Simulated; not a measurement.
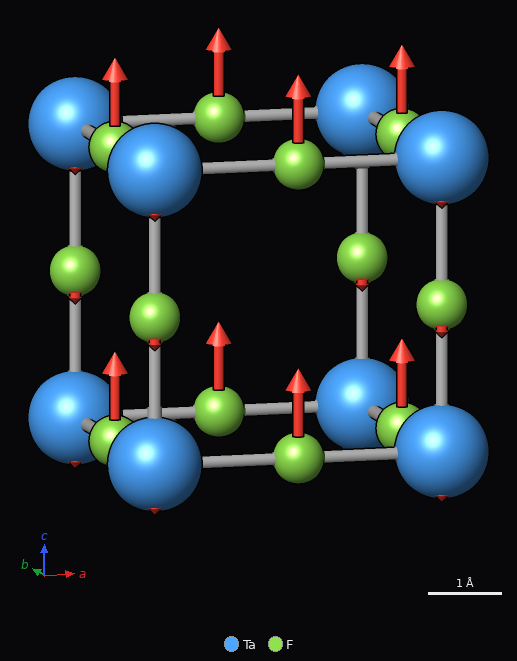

Normal modes of solid TaF3, at the zone centre. The optical levels lie at 225 (×3), 256 (×3), 541 (×3) cm⁻¹. One mode is drawn. The red arrows give the relative displacements of the atoms. Style: ball-and-stick. Shown: the cell of the calculation, slightly off an axis.

Method: DFT r2SCAN, scalar-relativistic, plane waves, PAW. (plane-wave cutoff 500 eV; k-point mesh 10 × 10 × 10; occupations fermi dirac; smearing width 0.15 eV; no spin polarisation)

The frequencies depend somewhat on the k-mesh and the smearing.

Q: To which level does it belong?

A: The level at 256 cm⁻¹. This is the T₁u mode (triply degenerate; one member of the set is drawn), optical level 2 of 3, counted from below, infrared-active by symmetry. All motion is along c; the F–Ta bond lengths don't change to first order, so for these it is a bending, tilting or sliding motion; the kinetic energy is shared as F 85 %, Ta 15 %. The crystal is a metal, so free carriers screen the infrared response.

Time and hardware: the r2SCAN phonon run behind this needed 11 min (wall time) on one thread (processor not recorded). The program was a development build.
